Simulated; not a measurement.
# Run report: Al3Ga4P8 (charge −1), geometry relaxation (part 2 of 2)

The same run, continued: Al3Ga4P8 (defect cell, 15 atoms in the cell, total charge −1); DFT PBE, scalar-relativistic, plane waves, PAW, no spin polarisation; cutoff 420 eV, 4×4×4 k-mesh, Gaussian smearing of 0.01 eV. The structure derives from a Materials Project entry. It belongs to a series of runs on one base structure; here: Al vacancy (site c), charge -1, atoms relaxed at the host's cell, started again with a moment of 0 μB.

Geometry of the input (Å; fractional positions):
```
3.8961  3.8961  -5.5020
-3.8961  3.8961  5.5020
3.8961  -3.8961  5.5020
Al 0.5000  -0.0000  -0.0000
Al 0.0000  0.0034  0.5034
Al -0.0000  0.4966  -0.0034
Ga 0.0000  0.0044  -0.0044
Ga 0.0000  0.4956  0.5044
Ga 0.4911  0.4956  -0.0044
Ga 0.5089  0.0044  0.5044
P  0.7435  0.3793  0.6229
P  0.7509  0.8750  0.1259
P  0.2491  0.8750  0.6241
P  0.2565  0.3793  0.1358
P  0.2565  0.3771  0.6207
P  0.2491  0.8741  0.1250
P  0.7435  0.8642  0.6207
P  0.7509  0.3759  0.1250
```

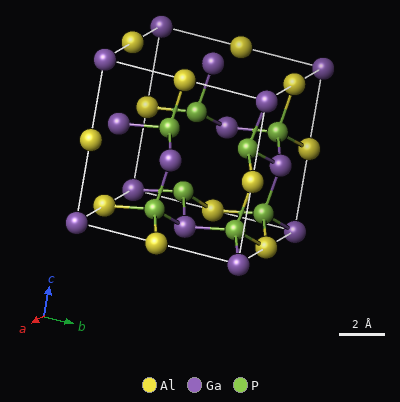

Fig. 1: The geometry at step 1 of the log (ball-and-stick view of the cell of the calculation, seen slightly off an axis).

**What the program printed, continued**
```
relax step   2: F+E_penalty+E_count = -22788.54946972 eV  Δ(F+E_penalty+E_count) = -6.506e-3 eV  max|allowed force component| = 2.011e-2 eV/Å  Δτ_max = 0.0206 Å  (6 SCF iters, accepted)
SCF converged after 6 iterations
Free energy (F): -22788.549470 eV
Harris-Foulkes:  -22788.549470 eV  (|F-HF|=1.86e-8)
Internal energy: -22788.548971 eV  (E = F + TS)
E sigma→0 (E₀):  -22788.549220 eV
Entropy (-TS):   -0.000498 eV (-0.033 meV/atom)
Fermi energy:    5.358195 eV
--- Per-component energies (eV) ---
  E_band       = -330.723388
  E_kinetic    = 1090.533190
  E_local      = -10537.148042  (includes V_loc(G=0)·N_el)
  E_nonlocal   = 2004.237926
  E_hartree    = 4818.218305
  E_xc         = -888.947653
  E_vxc        = -806.394905  (∫ρ·V_xc dr)
  E_paw        = -13913.928509  (= ΣΔE_a)
  E_vpaw       = -1718.388206  (= ΣTr[D̂ρ^β])
  E_aug_tail   = -0.000418  (compensation charges beyond the density's cutoff)
  E_ewald      = -5361.513771
  E_smearing   = -0.000498  (= −TS)
  E_closure    = -0.000000  (closes the sum)
  E_deformation_potential = -11.681691  (in the stress; not in F)
  Σ components = -22788.549470   (vs F -22788.549470, Δ=0.00e0)
--- Forces (eV/Å), atoms counted from 1 ---
  atom   1  Al     0.00000000     0.00000000     0.00000000
  atom   2  Al     0.00000000     0.00000000    -0.00601345
  atom   3  Al     0.00000000    -0.00000000     0.00601345
  atom   4  Ga    -0.00326793     0.00326793    -0.00000000
  atom   5  Ga     0.00326793    -0.00326793     0.00000000
  atom   6  Ga    -0.00326793    -0.00326793     0.00000000
  atom   7  Ga     0.00326793     0.00326793     0.00000000
  atom   8  P     -0.02011198     0.00000000    -0.00280613
  atom   9  P     -0.00973064     0.00000000     0.01119770
  atom  10  P      0.00973064     0.00000000     0.01119770
  atom  11  P      0.02011198    -0.00000000    -0.00280613
  atom  12  P     -0.00000000     0.02011198     0.00280613
  atom  13  P     -0.00000000     0.00973064    -0.01119770
  atom  14  P     -0.00000000    -0.02011198     0.00280613
  atom  15  P     -0.00000000    -0.00973064    -0.01119770
  max |Σ_I F_I| component: 2.26e-16 eV/Å
--- Charged-cell corrections in eV (Makov–Payne, q = -1.000 e, ε = [11.575, 11.575, 11.635]) ---
  F (periodic)     = -22788.549470  (uncorrected; the corrections below are reported, never added to it)
  E_corr1          = +0.258468  (monopole, q²α_M/2ε̄L, of the cell on which ε is isotropic)
  F Makov-Payne    = -22788.291001  (F + E_corr1; no measured alignment; for a localised charge, not one spread in a band: unchecked)
  no potential alignment in this run, which stands beside a crystal: run the host's input off dft write-host-input, and read the two finished runs by dft place-levels (neither reads a slab, a wire or a sheet, whose cell leaves a vacuum)
--- Band table (eV; the first three rows and the last of 11) ---
  k-point 0: bands = ["-9.2447", "-9.2418", "-9.2328", "-9.2298", "-9.2253", "-9.2109", "-9.2056", "-9.1881", "-9.1800", "-9.1792", "-9.1742", "-9.1529", "-9.1385", "-9.1272", "-9.1271", "-9.1266", "-9.1222", "-9.1167", "-9.1162", "-9.1089", "-6.2439", "-5.1442", "-5.0841", "-4.6962", "-4.5706", "-4.3246", "-4.0460", "-3.9509", "-0.7597", "-0.5448", "-0.5294", "-0.2914", "0.2192", "0.2567", "1.9797", "2.1729", "2.4806", "2.7303", "2.8933", "2.9157", "3.0927", "3.2016", "3.2641", "3.5848", "3.7331", "4.0214", "4.1312", "4.3431", "4.4717", "4.7668", "5.3449", "5.5121", "7.2970", "7.6397", "7.9431", "8.0011", "8.1426", "8.2717", "8.3650", "8.8031", "8.8393", "9.1986", "9.2813", "9.6855", "9.7308", "9.9866"]
  k-point 1: bands = ["-9.2405", "-9.2397", "-9.2328", "-9.2302", "-9.2185", "-9.2148", "-9.2026", "-9.1948", "-9.1799", "-9.1792", "-9.1718", "-9.1596", "-9.1342", "-9.1319", "-9.1256", "-9.1242", "-9.1223", "-9.1212", "-9.1134", "-9.1123", "-5.8533", "-5.6549", "-5.0516", "-4.8736", "-4.4729", "-4.2378", "-4.1487", "-4.0624", "-0.5189", "-0.4425", "-0.2471", "0.0353", "0.5748", "1.3478", "1.7162", "1.7382", "1.9881", "2.2127", "2.5353", "2.7127", "2.9862", "3.2270", "3.3209", "3.4245", "3.4910", "3.6011", "3.8593", "4.0720", "4.1627", "4.4790", "5.1649", "5.4000", "7.7777", "8.1169", "8.2365", "8.2965", "8.4506", "8.6881", "8.9569", "9.5659", "9.7005", "9.7947", "9.8923", "10.0174", "10.2175", "10.5130"]
  k-point 2: bands = ["-9.2478", "-9.2439", "-9.2341", "-9.2314", "-9.2267", "-9.2096", "-9.2074", "-9.1831", "-9.1827", "-9.1777", "-9.1734", "-9.1487", "-9.1405", "-9.1290", "-9.1278", "-9.1244", "-9.1208", "-9.1178", "-9.1142", "-9.1073", "-6.4130", "-5.1032", "-4.8401", "-4.7644", "-4.4419", "-4.1777", "-4.0555", "-3.9401", "-0.9391", "-0.8652", "-0.6061", "-0.5528", "-0.2592", "-0.0692", "1.9516", "2.4301", "2.7859", "2.8324", "2.9183", "3.1495", "3.1851", "3.4909", "3.8224", "4.1047", "4.1078", "4.1676", "4.2634", "4.5385", "4.6789", "5.1759", "5.4723", "5.7175", "7.1163", "7.1169", "7.2299", "7.4773", "7.5962", "7.8658", "7.9087", "8.1730", "8.3982", "8.4747", "9.4629", "9.5957", "9.6733", "9.7606"]
  k-point 10: bands = ["-9.2541", "-9.2429", "-9.2329", "-9.2329", "-9.2301", "-9.2084", "-9.2084", "-9.1835", "-9.1784", "-9.1784", "-9.1735", "-9.1437", "-9.1416", "-9.1304", "-9.1264", "-9.1264", "-9.1186", "-9.1161", "-9.1161", "-9.1055", "-6.0477", "-5.1784", "-5.0414", "-5.0414", "-4.7364", "-4.3878", "-3.9223", "-3.9223", "-1.0368", "-0.1601", "-0.1601", "0.1261", "0.5775", "0.8764", "1.9676", "2.0460", "2.2879", "2.2879", "2.4597", "2.6492", "2.7569", "2.7569", "2.9991", "3.5114", "3.5114", "4.1635", "4.1635", "4.1651", "4.2474", "4.2840", "5.2820", "5.2820", "7.3678", "8.2067", "8.3314", "8.3314", "8.4587", "9.0185", "9.1115", "9.1115", "9.1755", "9.6814", "9.7369", "10.1660", "10.3557", "10.3557"]
--- Relaxed structure (2 steps of the walk, 2 accepted, 0 SCFs on fresh bases) ---
  F+E_penalty+E_count = -22788.54946972 eV   max|allowed force component| = 2.011e-2 eV/Å
  atoms:
    - { symbol: Al, position: [0.5, 2.7755575615628914e-17, 2.7755575615628914e-17] }
    - { symbol: Al, position: [0.0, 0.004309754273638944, 0.504309754273639] }
    - { symbol: Al, position: [0.0, 0.49569024572636106, -0.004309754273638944] }
    - { symbol: Ga, position: [0.0, 0.005105616708861861, -0.005105616708861835] }
    - { symbol: Ga, position: [0.0, 0.49489438329113805, 0.5051056167088618] }
    - { symbol: Ga, position: [0.48978876658227627, 0.49489438329113816, -0.005105616708861794] }
    - { symbol: Ga, position: [0.5102112334177238, 0.005105616708861809, 0.5051056167088619] }
    - { symbol: P, position: [0.7411912807793157, 0.38021290518739015, 0.6214041859667059] }
    - { symbol: P, position: [0.7510930594130907, 0.8749835275523755, 0.12607658696546623] }
    - { symbol: P, position: [0.24890694058690943, 0.8749835275523756, 0.6238904681392848] }
    - { symbol: P, position: [0.25880871922068416, 0.3802129051873901, 0.13902162440807425] }
    - { symbol: P, position: [0.25880871922068416, 0.378595814033294, 0.6197870948126099] }
    - { symbol: P, position: [0.24890694058690932, 0.8739234130345337, 0.12501647244762443] }
    - { symbol: P, position: [0.7411912807793158, 0.8609783755919258, 0.6197870948126099] }
    - { symbol: P, position: [0.7510930594130906, 0.3761095318607151, 0.12501647244762454] }
```

**Trajectory as extended XYZ (Å, eV, eV/Å), 2 frames, from step=1 to step=2**
```
15
Lattice="3.8961 3.8961 -5.5020 -3.8961 3.8961 5.5020 3.8961 -3.8961 5.5020" Properties=species:S:1:pos:R:3:forces:R:3 step=1 energy=-22788.54296
Al    1.9480    1.9480   -2.7510    0.0000   0.0000   0.0000
Al    1.9480   -1.9480    2.7881    0.0000   0.0000   0.0570
Al   -1.9480    1.9480    2.7139    0.0000   0.0000  -0.0570
Ga   -0.0346    0.0346    0.0000   -0.0483   0.0483   0.0000
Ga    0.0346   -0.0346    5.5020    0.0483  -0.0483   0.0000
Ga   -0.0346    3.8615    0.0000   -0.0483  -0.0483   0.0000
Ga    3.9307    0.0346    0.0000    0.0483   0.0483   0.0000
P     3.8458    1.9480    1.4234   -0.0975   0.0000   0.0379
P     0.0069    5.8441    1.3755   -0.0071   0.0000  -0.0021
P    -0.0069    1.9480    6.8775    0.0071   0.0000  -0.0021
P     0.0503    1.9480    1.4234    0.0975   0.0000   0.0379
P     1.9480    0.0503    4.0786    0.0000   0.0975  -0.0379
P    -1.9480    3.8892    4.1265    0.0000   0.0071   0.0021
P     1.9480    3.8458    4.0786    0.0000  -0.0975  -0.0379
P     1.9480    3.9030   -1.3755    0.0000  -0.0071   0.0021
15
Lattice="3.8961 3.8961 -5.5020 -3.8961 3.8961 5.5020 3.8961 -3.8961 5.5020" Properties=species:S:1:pos:R:3:forces:R:3 step=2 energy=-22788.54947
Al    1.9480    1.9480   -2.7510    0.0000   0.0000   0.0000
Al    1.9480   -1.9480    2.7984    0.0000   0.0000  -0.0060
Al   -1.9480    1.9480    2.7036    0.0000   0.0000   0.0060
Ga   -0.0398    0.0398    0.0000   -0.0033   0.0033   0.0000
Ga    0.0398   -0.0398    5.5020    0.0033  -0.0033   0.0000
Ga   -0.0398    3.8563    0.0000   -0.0033  -0.0033   0.0000
Ga    3.9359    0.0398    0.0000    0.0033   0.0033   0.0000
P     3.8274    1.9480    1.4329   -0.0201   0.0000  -0.0028
P     0.0085    5.8441    1.3753   -0.0097   0.0000   0.0112
P    -0.0085    1.9480    6.8773    0.0097   0.0000   0.0112
P     0.0686    1.9480    1.4329    0.0201   0.0000  -0.0028
P     1.9480    0.0686    4.0691    0.0000   0.0201   0.0028
P    -1.9480    3.8876    4.1267    0.0000   0.0097  -0.0112
P     1.9480    3.8274    4.0691    0.0000  -0.0201   0.0028
P     1.9480    3.9046   -1.3753    0.0000  -0.0097  -0.0112
```

**Summary**

```tsv
quantity	value
outcome	converged
electrons treated	102
free energy	−22788.5495 eV
Fermi energy	5.358 eV
gap on the k-point mesh	none (metallic)
final volume	334.07 Å³
largest force (length of the vector) at the end	0.020 eV/Å
hardware	4 threads of Intel Xeon @ 2.60GHz (Ice Lake), 24 GiB of memory available, shared host
wall time	12 s (CPU time 45 s)
peak memory	0.91 GiB
```

**Remarks**

The cell is charged and computed with a neutralising background, so its energy and pressure depend on the cell and aren't those of a real crystal.
